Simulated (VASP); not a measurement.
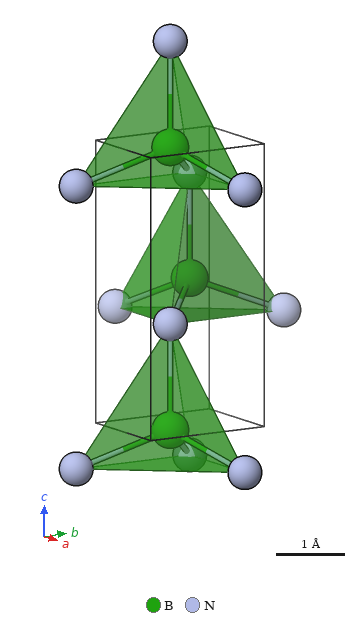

**Figure 1.** The input geometry (polyhedral view of the cell of the calculation, seen slightly off an axis; polyhedra are completed across the faces of the cell).

# Band-structure calculation of BN

The run: band-structure calculation of BN (P6₃mc, 4 atoms in the cell). Method and program: DFT, r2SCAN, plane waves, PAW (VASP 6.6.1).

The structure derives from an entry of the Crystallography Open Database. The geometry comes from this level: r2SCAN (a point of a series of strains).

### OSZICAR
```
N       E                     dE             d eps       ncg     rms          rms(c)
DAV:   1     0.340669231717E+02    0.34067E+02   -0.86099E+03  2432   0.101E+03
DAV:   2    -0.424461185767E+02   -0.76513E+02   -0.71518E+02  3520   0.239E+02
DAV:   3    -0.447704467282E+02   -0.23243E+01   -0.23196E+01  2752   0.386E+01
DAV:   4    -0.447760370560E+02   -0.55903E-02   -0.55901E-02  2960   0.215E+00
DAV:   5    -0.447760527170E+02   -0.15661E-04   -0.15661E-04  2712   0.105E-01    0.938E+00
DAV:   6    -0.382728675767E+02    0.65032E+01   -0.16801E+00  2984   0.110E+01    0.502E+00
DAV:   7    -0.382685094451E+02    0.43581E-02   -0.54004E-01  3176   0.578E+00    0.262E+00
DAV:   8    -0.382688900050E+02   -0.38056E-03   -0.33992E-02  3000   0.186E+00    0.329E-01
DAV:   9    -0.382660302246E+02    0.28598E-02   -0.44165E-03  3072   0.861E-01    0.971E-02
DAV:  10    -0.382662182761E+02   -0.18805E-03   -0.82068E-04  2592   0.233E-01    0.826E-02
DAV:  11    -0.382661812716E+02    0.37004E-04   -0.68329E-05  2544   0.899E-02    0.167E-02
DAV:  12    -0.382661834999E+02   -0.22282E-05   -0.14187E-05  3104   0.347E-02    0.424E-03
DAV:  13    -0.382661844156E+02   -0.91573E-06   -0.33438E-07  2736   0.530E-03    0.268E-03
DAV:  14    -0.382661844399E+02   -0.24323E-07   -0.29000E-08  1224   0.213E-03
   1 F= -.38266184E+02 E0= -.38266184E+02  d E =-.216966E-19
       N       E                     dE             ncg
DAV:   1     0.117506654043E+04   -0.34537E+04      224
DAV:   2     0.697478105636E+03   -0.47759E+03      328
DAV:   3     0.683417010244E+03   -0.14061E+02      264
DAV:   4     0.683390098326E+03   -0.26912E-01      272
DAV:   5     0.683390025895E+03   -0.72431E-04      248
DAV:   6     0.683390025575E+03   -0.32026E-06      272
DAV:   7     0.683390025573E+03   -0.20813E-08      200
```

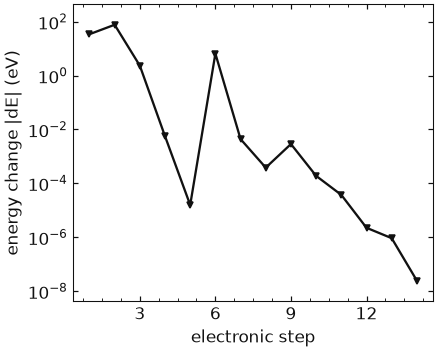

**Figure 2.** Convergence of the self-consistent field: energy change |dE| against the electronic step. It takes 14 electronic steps. The density is held fixed in the first few steps, and dE rises again when its update begins.

### Parts of OUTCAR
```
k-points           NKPTS =     76   k-points in BZ     NKDIM =     76   number of bands    NBANDS=     16

   NELECT =      16.0000    total number of electrons

   dimension x,y,z NGX =    20 NGY =   20 NGZ =   32
   dimension x,y,z NGXF=    40 NGYF=   40 NGZF=   64

  energy-cutoff  :      520.00
  volume of cell :       23.58
      direct lattice vectors                 reciprocal lattice vectors
     2.543949314  0.000000000  0.000000000     0.393089593  0.226950382  0.000000000
    -1.271974657  2.203124732  0.000000000     0.000000000  0.453900764  0.000000000
     0.000000000  0.000000000  4.207816778     0.000000000  0.000000000  0.237652933

 k-points in reciprocal lattice and weights: KPOINTS created by Atomic Simulation Env
   0.00000000  0.00000000  0.00000000       0.001
   0.08333333  0.00000000  0.00000000       0.007
   0.16666667  0.00000000  0.00000000       0.007
   0.25000000 -0.00000000  0.00000000       0.007
   0.33333333  0.00000000  0.00000000       0.007
   0.41666667 -0.00000000  0.00000000       0.007
   0.50000000 -0.00000000  0.00000000       0.003
   0.08333333  0.08333333  0.00000000       0.007
   0.16666667  0.08333333  0.00000000       0.014
   0.25000000  0.08333333  0.00000000       0.014
   0.33333333  0.08333333  0.00000000       0.014
   0.41666667  0.08333333  0.00000000       0.014
   0.16666667  0.16666667  0.00000000       0.007
   0.25000000  0.16666667  0.00000000       0.014
   0.33333333  0.16666667  0.00000000       0.014
   0.41666667  0.16666667  0.00000000       0.007
   0.25000000  0.25000000  0.00000000       0.007
   0.33333333  0.25000000  0.00000000       0.014
   0.33333333  0.33333333  0.00000000       0.002
   0.00000000  0.00000000  0.16666667       0.002
   0.08333333  0.00000000  0.16666667       0.014
   0.16666667  0.00000000  0.16666667       0.014
   0.25000000 -0.00000000  0.16666667       0.014
   0.33333333  0.00000000  0.16666667       0.014
   0.41666667 -0.00000000  0.16666667       0.014
   0.50000000 -0.00000000  0.16666667       0.007
   0.08333333  0.08333333  0.16666667       0.014
   0.16666667  0.08333333  0.16666667       0.028
   0.25000000  0.08333333  0.16666667       0.028
   0.33333333  0.08333333  0.16666667       0.028
   0.41666667  0.08333333  0.16666667       0.028
   0.16666667  0.16666667  0.16666667       0.014
   0.25000000  0.16666667  0.16666667       0.028
   0.33333333  0.16666667  0.16666667       0.028
   0.41666667  0.16666667  0.16666667       0.014
   0.25000000  0.25000000  0.16666667       0.014
   0.33333333  0.25000000  0.16666667       0.028
   0.33333333  0.33333333  0.16666667       0.005
   0.00000000  0.00000000  0.33333333       0.002
   0.08333333  0.00000000  0.33333333       0.014
   0.16666667  0.00000000  0.33333333       0.014
   0.25000000 -0.00000000  0.33333333       0.014
   0.33333333  0.00000000  0.33333333       0.014
   0.41666667 -0.00000000  0.33333333       0.014
   0.50000000 -0.00000000  0.33333333       0.007
   0.08333333  0.08333333  0.33333333       0.014
   0.16666667  0.08333333  0.33333333       0.028
   0.25000000  0.08333333  0.33333333       0.028
   0.33333333  0.08333333  0.33333333       0.028
   0.41666667  0.08333333  0.33333333       0.028
   0.16666667  0.16666667  0.33333333       0.014
   0.25000000  0.16666667  0.33333333       0.028
   0.33333333  0.16666667  0.33333333       0.028
   0.41666667  0.16666667  0.33333333       0.014
   0.25000000  0.25000000  0.33333333       0.014
   0.33333333  0.25000000  0.33333333       0.028
   0.33333333  0.33333333  0.33333333       0.005
   0.00000000  0.00000000  0.50000000       0.001
   0.08333333  0.00000000  0.50000000       0.007
   0.16666667  0.00000000  0.50000000       0.007
   0.25000000 -0.00000000  0.50000000       0.007
   0.33333333  0.00000000  0.50000000       0.007
   0.41666667 -0.00000000  0.50000000       0.007
   0.50000000 -0.00000000  0.50000000       0.003
   0.08333333  0.08333333  0.50000000       0.007
   0.16666667  0.08333333  0.50000000       0.014
   0.25000000  0.08333333  0.50000000       0.014
   0.33333333  0.08333333  0.50000000       0.014
   0.41666667  0.08333333  0.50000000       0.014
   0.16666667  0.16666667  0.50000000       0.007
   0.25000000  0.16666667  0.50000000       0.014
   0.33333333  0.16666667  0.50000000       0.014
   0.41666667  0.16666667  0.50000000       0.007
   0.25000000  0.25000000  0.50000000       0.007
   0.33333333  0.25000000  0.50000000       0.014
   0.33333333  0.33333333  0.50000000       0.002

 E-fermi :   7.4851

 k-point     1 :       0.0000    0.0000    0.0000
  band No.  band energies     occupation
      1     -14.0658      2.00000
      2      -9.8252      2.00000
      3      -3.9047      2.00000
      4       5.2169      2.00000
      5       5.2169      2.00000
      6       7.1561      2.00000
      7       7.4267      2.00000
      8       7.4267      2.00000
      9      16.5025      0.00000
     10      16.5025      0.00000
     11      16.7384      0.00000
     12      17.6445      0.00000
     13      18.9791      0.00000
     14      20.1946      0.00000
     15      20.1946      0.00000
     16      24.8745      0.00000

 k-point     2 :       0.0833    0.0000    0.0000
  band No.  band energies     occupation
      1     -13.9091      2.00000
      2      -9.7056      2.00000
      3      -3.7490      2.00000
      4       4.4917      2.00000
      5       4.9225      2.00000
      6       6.8215      2.00000
      7       7.0037      2.00000
      8       7.2636      2.00000
      9      16.2471      0.00000
     10      16.8205      0.00000
     11      17.0008      0.00000
     12      18.1710      0.00000
     13      19.4932      0.00000
     14      20.2872      0.00000
     15      20.6676      0.00000
     16      24.5988      0.00000

 k-point     3 :       0.1667    0.0000    0.0000
  band No.  band energies     occupation
      1     -13.4442      2.00000
      2      -9.3637      2.00000
      3      -3.2882      2.00000
      4       2.7515      2.00000
      5       4.2312      2.00000
      6       5.3326      2.00000
      7       6.5377      2.00000
      8       6.8158      2.00000
      9      15.8106      0.00000
     10      17.3944      0.00000
     11      17.5750      0.00000
     12      19.1182      0.00000
     13      20.0520      0.00000
     14      21.3329      0.00000
     15      21.9021      0.00000
     16      23.7969      0.00000

 k-point     4 :       0.2500   -0.0000    0.0000
  band No.  band energies     occupation
      1     -12.6904      2.00000
      2      -8.8658      2.00000
      3      -2.5446      2.00000
      4       0.6971      2.00000
      5       3.4563      2.00000
      6       3.4734      2.00000
      7       5.7619      2.00000
      8       6.2382      2.00000
      9      15.3610      0.00000
     10      17.5546      0.00000
     11      18.3032      0.00000
     12      19.2059      0.00000
     13      20.5975      0.00000
     14      22.5679      0.00000
     15      23.5075      0.00000
     16      23.9427      0.00000

 k-point     5 :       0.3333    0.0000    0.0000
  band No.  band energies     occupation
      1     -11.6943      2.00000
      2      -8.3850      2.00000
      3      -1.5760      2.00000
      4      -1.1332      2.00000
      5       1.6210      2.00000
      6       2.8035      2.00000
      7       4.7092      2.00000
      8       5.7104      2.00000
      9      15.0028      0.00000
     10      16.9784      0.00000
     11      18.6889      0.00000
     12      19.7222      0.00000
     13      20.1629      0.00000
     14      23.8468      0.00000
     15      24.3731      0.00000
     16      25.0705      0.00000

 [... the levels of 70 k-points are left out ...]

 k-point    76 :       0.3333    0.3333    0.5000
  band No.  band energies     occupation
      1      -8.4935      2.00000
      2      -8.4935      2.00000
      3      -1.8052      2.00000
      4      -1.8052      2.00000
      5      -0.5669      2.00000
      6      -0.5669      2.00000
      7       4.2716      2.00000
      8       4.2716      2.00000
      9      17.4595      0.00000
     10      17.4595      0.00000
     11      18.3758      0.00000
     12      18.3758      0.00000
     13      22.9126      0.00000
     14      22.9126      0.00000
     15      25.2948      0.00000
     16      25.2948      0.00000

  Total        0.1664497      0.1664497      0.1622092      0.0000000      0.0000000      0.0000000
  in kB       11.3080886     11.3080886     11.0200049      0.0000000      0.0000000      0.0000000
  external PRESSURE =      11.2120607 kB  Pullay stress =       0.0000000 kB

 POSITION                                       TOTAL-FORCE (eV/Angst)
 -----------------------------------------------------------------------------------
      1.27197      0.73437      0.00086         0.000000      0.000000      0.002488
      0.00000      1.46875      2.10476        -0.000000      0.000000      0.002488
      1.27197      0.73437      1.57707        -0.000000      0.000000     -0.002488
      0.00000      1.46875      3.68098         0.000000     -0.000000     -0.002488
 -----------------------------------------------------------------------------------
    total drift:                               -0.000000     -0.000000     -0.002328

  FREE ENERGIE OF THE ION-ELECTRON SYSTEM (eV)
  ---------------------------------------------------
  free  energy   TOTEN  =       -38.2661844399 eV

  energy  without entropy=      -38.2661844399  energy(sigma->0) =      -38.26618444
```

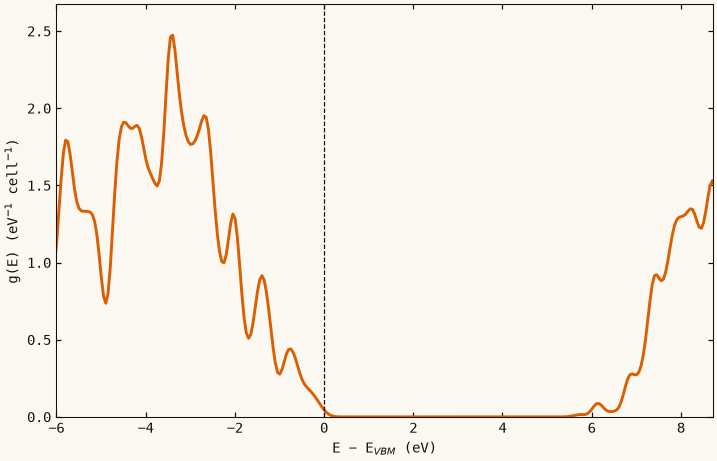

**Figure 3.** Density of states (the curve is built from the levels of the k mesh with Gaussians 0.3 eV wide, which also blur the band edges), with energies from the valence-band top. There is a gap of 5.72 eV on the k-point mesh. Small ripples come from the finite k-point mesh.

The run was set up as follows.

### INCAR
```
ENCUT = 520.000000
SIGMA = 0.010000
EDIFF = 1.00e-07
ALGO = Normal
METAGGA = R2SCAN
PREC = Accurate
IBRION = -1
ISIF = 2
ISMEAR = 0
NBANDS = 16
NELM = 120
NSW = 0
LASPH = .TRUE.
LCHARG = .TRUE.
LELF = .TRUE.
LWAVE = .FALSE.
LREAL = .FALSE.
```

### KPOINTS
```
KPOINTS created by Atomic Simulation Environment
0
Gamma
12 12 6
0 0 0
```

### KPOINTS_OPT
```
special points
7
Reciprocal
0.0000000000 0.0000000000 0.0000000000 1
0.5000000000 0.0000000000 0.0000000000 1
0.3333333333 0.3333333333 0.0000000000 1
0.0000000000 0.0000000000 0.5000000000 1
0.5000000000 0.0000000000 0.5000000000 1
0.3333333333 0.3333333333 0.5000000000 1
0.1000000000 0.0000000000 0.0000000000 1
```

### POSCAR
```
B  N
 1.0000000000000000
     2.5439493142340242    0.0000000000000000    0.0000000000000000
    -1.2719746571170121    2.2031247320666667   -0.0000000000000000
     0.0000000000000000   -0.0000000000000000    4.2078167784816056
 B   N
   2   2
Cartesian
  1.2719746571170119  0.7343749106888888  0.0008566025894533
 -0.0000000000000000  1.4687498213777777  2.1047649918302564
  1.2719746571170119  0.7343749106888888  1.5770746893411491
 -0.0000000000000000  1.4687498213777777  3.6809830785819524
```

Launch command:
```bash
mpirun -np 1 vasp_std
```

### Key numbers

| quantity | value |
| --- | --- |
| outcome | converged |
| space group (tolerance 0.01 Å) | P6₃mc (186) |
| electrons treated | 16 |
| free energy | −38.2662 eV |
| Fermi energy | 7.485 eV |
| band gap | 5.72 eV |
| pressure | 1.12 GPa |
| largest force (length of the vector) | 0.002 eV/Å |
| hardware | 1 CPU thread, shared host |
| wall time | 73 s |
| peak memory | 0.16 GiB |

Hardware: one MPI rank of Intel Xeon Platinum 8488C. The machine was shared with other jobs.
